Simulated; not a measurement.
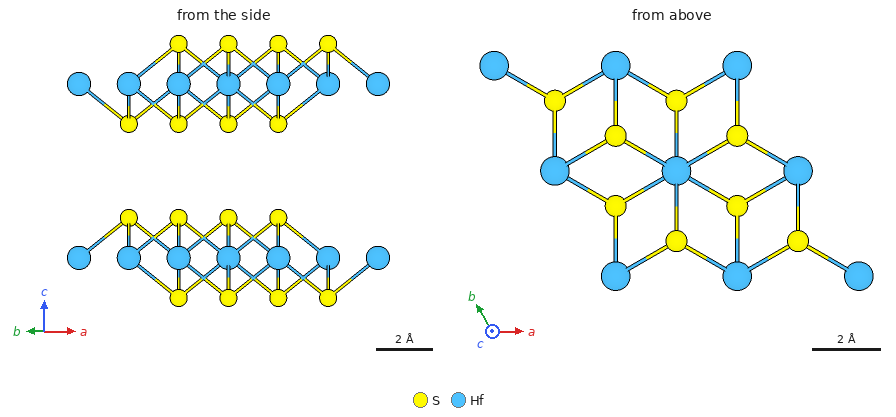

A ball-and-stick picture of a periodic slab, seen from the side and from above. The surface normal points up in side views; the vacuum is left out. 2×2 cells are drawn in the plane, with atoms at the edges repeated.

The cell holds 2 Hf, 4 S.

Question: Which atoms form the outer planes?

Answer: The top face ends in S, the bottom face in S. The two faces are alike.

Question: Read the thickness off the scale bar.

Answer: About 9 Å from the lowest to the highest atom.

Question: Count the planes and say what each contains, starting at the top.

Answer: Six planes: S / Hf / S / S / Hf / S.

Provenance: a structure based on an entry of the Materials Project, from which a slab or single sheet was cut. The atoms were relaxed in a fixed cell with the program, DFT PBE+D3(BJ), scalar-relativistic, plane waves, PAW.

Time and hardware: the PBE+D3(BJ) relaxation behind this (6 atoms in its input) took 3.1 min on 2 threads of Arm Neoverse V2, with a peak memory of 0.91 GiB. The host was shared, and the program was a development build.
